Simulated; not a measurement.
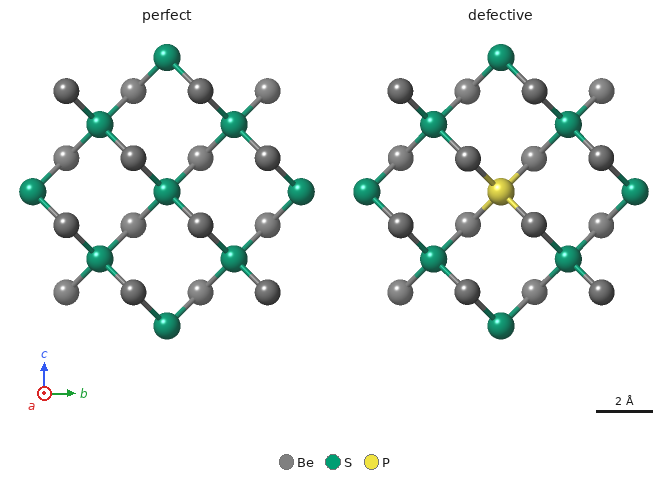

Left: perfect BeS. Right: the same region with one point defect, after relaxing the atoms in a supercell of 54 sites. A ball-and-stick model of the atoms within 5.4 Å of one point, in a slice 3.4 Å thick across the line of sight, seen along the a axis.

Method: DFT, PBE, plane-wave PAW, default files, scalar-relativistic. (plane-wave cutoff 420 eV; k-point mesh 2 × 2 × 2; occupations fermi dirac; smearing width 0.01 eV; no spin polarisation) A uniform background neutralises the charged cell. The axes drawn are those of the host's conventional cell.

Q: Which defect is it?

A: A sulfur atom is replaced by phosphorus.

The charge state of the cell is −1.

Q: What does the relaxation do around it?

A: In the host the S atom has 4 Be at 2.11 Å; the P atom ends with 4 Be at 2.07 Å. Of the host's atoms, a beryllium atom moves furthest from its site, by 0.04 Å. Relaxing the atoms from the host's sites lowers the energy by 0.09 eV.

Limits of the set-up: the cell is charged, on a uniform background, and energies carry no finite-size correction.

Timing: the run behind this (54 atoms in its input) took 88 s of wall time on one thread of Arm Neoverse V2, with a peak memory of 1.3 GiB. Command: `dft run input.yaml --threads 1 --pin off --max-ram 3072MiB --backend cpu --events-out ev --progress --plain --runs-dir out`. The machine was shared, and the program was a development build.
